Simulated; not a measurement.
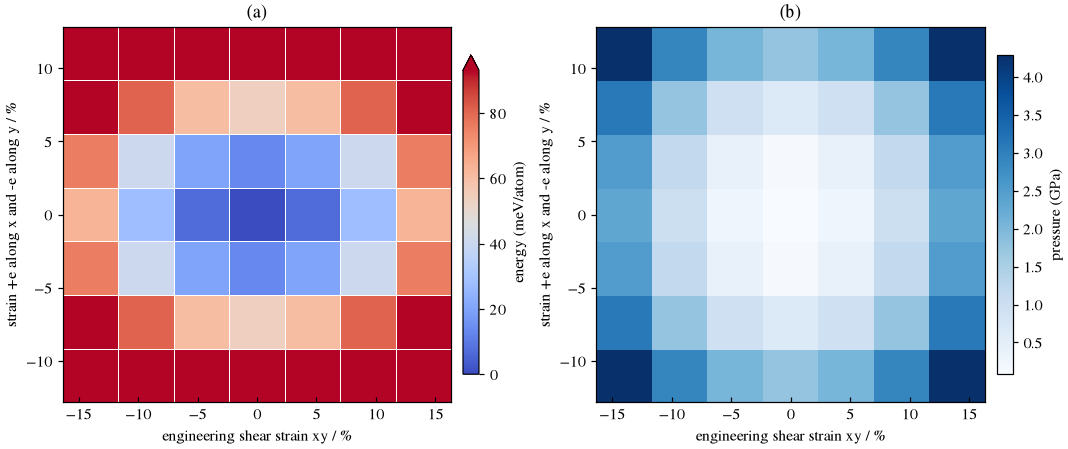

Sn2Pt (Fm-3m, No. 225; 3 atoms in the cell). The energy is mapped over two homogeneous strains (x, y and z along the cube axes). First axis: engineering shear strain xy. Second axis: strain +e along x and -e along y. Nothing is relaxed (fractional coordinates fixed). The grid has 7 × 7 points; 16 points were computed and 33 follow by symmetry. Points are written as (first, second). Energies are in meV/atom, from the lowest grid point. All numbers below come from an electronic-structure code, DFT PBEsol, scalar-relativistic, plane waves, PAW. Settings: cutoff 420 eV, k-mesh 10×10×10, gaussian smearing 0.15 eV, no spin polarisation.

Panel (a) is the energy and panel (b) the computed pressure on the same grid.

The picture shows one coloured cell a grid point, one colour for all values above the top of the scale.

How does the pressure vary over the map, and what is it at the lowest grid point?

It runs from 0.08 GPa at (0.0 %, 0.0 %) to 4.29 GPa at (−14.0 %, −11.0 %). At the lowest grid point, (0.0 %, 0.0 %), it is 0.08 GPa.

```tsv
second ↓, first →	−14.0	−9.3	−4.7	0.0	4.7	9.3	14.0
11.0	4.29	2.91	2.06	1.76	2.06	2.91	4.29
7.3	3.12	1.77	0.95	0.66	0.95	1.77	3.12
3.7	2.53	1.18	0.40	0.14	0.40	1.18	2.53
0.0	2.34	1.00	0.27	0.08	0.27	1.00	2.34
−3.7	2.53	1.18	0.40	0.14	0.40	1.18	2.53
−7.3	3.12	1.77	0.95	0.66	0.95	1.77	3.12
−11.0	4.29	2.91	2.06	1.76	2.06	2.91	4.29
```

The run behind this (3 atoms in its input) took 11 min (wall time) on one thread of Arm Neoverse N1. Command: `dft run input.yaml --threads 1 --pin off --max-ram 2048MiB --backend cpu --events-out ev --progress --plain --runs-dir out`. The host was shared, so the time is rough. The program was a development build.
